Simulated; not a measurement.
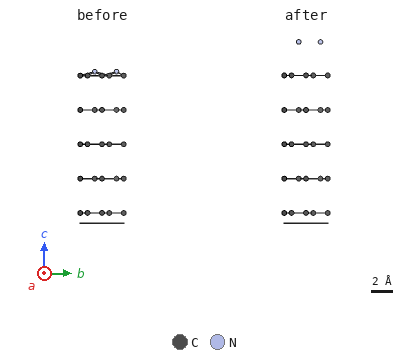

The structure of a slab of composition C₁₀N (cut from the P6_3/mmc phase) before (left) and after (right) a constrained relaxation, at one scale.

A ball-and-stick model of the 2 × 2 repeat of the cell, outlined in the plane, without the vacuum, seen along the a axis.

Case: N put at a hollow C-C-C site. The slab is the (0 0 1) face of C with N on it. 4 atoms are held fixed.

These are results of DFT PBE+D3(BJ), scalar-relativistic, plane waves, PAW, not measurements. Set-up: plane-wave cutoff 420 eV; k-point mesh 12 × 12 × 1; occupations gaussian; smearing width 0.1 eV; no spin polarisation; dipole correction; atoms relaxed in a fixed cell; force threshold 0.03 eV/Å; at most 70 steps.

### Summarise the run.

The energy falls by 12.025 eV per cell of the calculation in 18 accepted moves (19 points after the start). The largest force component goes from 16 to 0.0026 eV/Å. The line search rejected the trial step at point 15 of the run, counted from 0. The largest move is that of the N atom, 2.92 Å along the normal (+c). Largest moves by element: N 2.92 Å, C 0.02 Å. The lattice vectors keep their values. Near-neighbour distances that change, for instance: C–N 1.473 → 3.581 Å. Near contacts open: C–N (1.47 → 3.58 Å).

Limits of the set-up: the cell has an odd number of electrons but was run without spin polarisation; the periodic images lie only 2.5 Å apart, so the values are limited by the cell's size.

The PBE+D3(BJ) relaxation behind this (11 atoms in its input) took 4.1 min of wall time on one thread (processor not recorded). The program was a development build.
